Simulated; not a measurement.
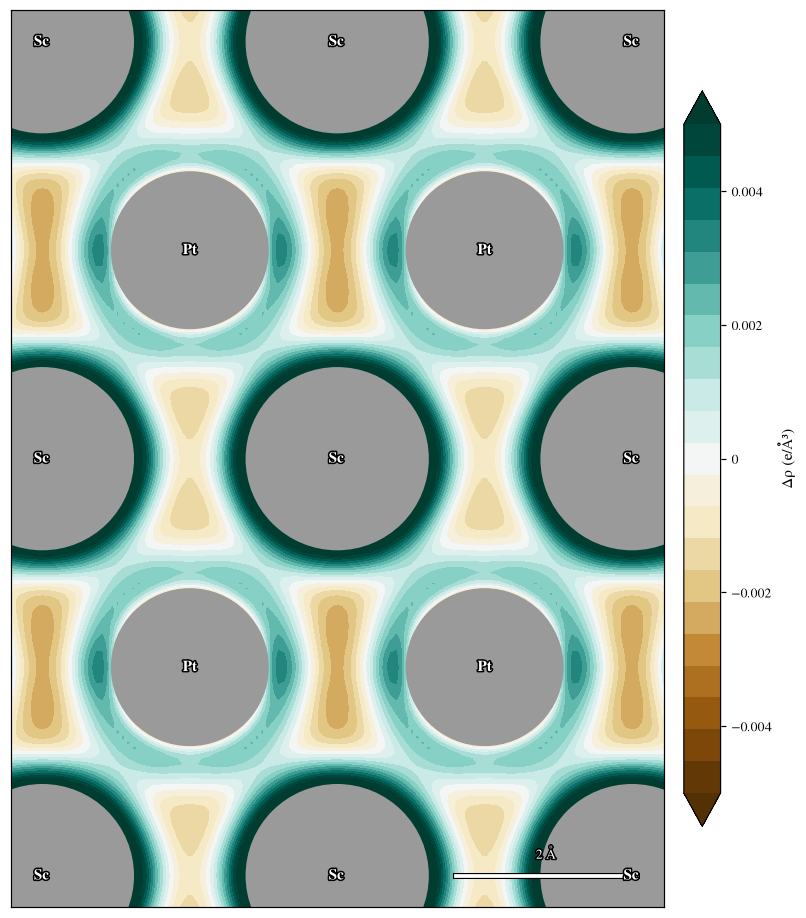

ScPt: difference of two self-consistent densities at the same geometry, ρ(LDA) − ρ(PBE), on the (101̄) plane of the conventional cell. Grey discs cover the cores, where the PAW densities can't be compared. Cores are masked to 1.0 Å (Sc) and 0.9 Å (Pt).

Space group Pm-3m. Spin-orbit coupling, left out here, splits and shifts the levels of such heavy elements, by tenths of an eV up to several eV.

Both runs: unnamed code, scalar-relativistic, plane waves and PAW, same cutoff, k-points and PAW files (made with PBE).

How does the change of level move the electrons?

Answer. Against PBE, and outside the masked cores, the largest gain lies at the edge of the masked core of Sc, and the largest loss, 0.003 e/Å³, lies 1.7 Å from a platinum nucleus and 2.0 Å from a scandium one.
Bader charges are Sc +1.59 and Pt −1.59 e with PBE and Sc +1.53 and Pt −1.53 e with LDA. Among metals such charges hang on how the charge between the atoms is shared out.
At this volume the pressure is 5 GPa with PBE and −5 GPa with LDA.

Timing: of two timed runs behind this (inputs of 2 atoms), the shorter took 15 s of wall time and the longer 18 s, on one thread of Arm Neoverse N1. The hosts were shared with other jobs. The program was a development build.
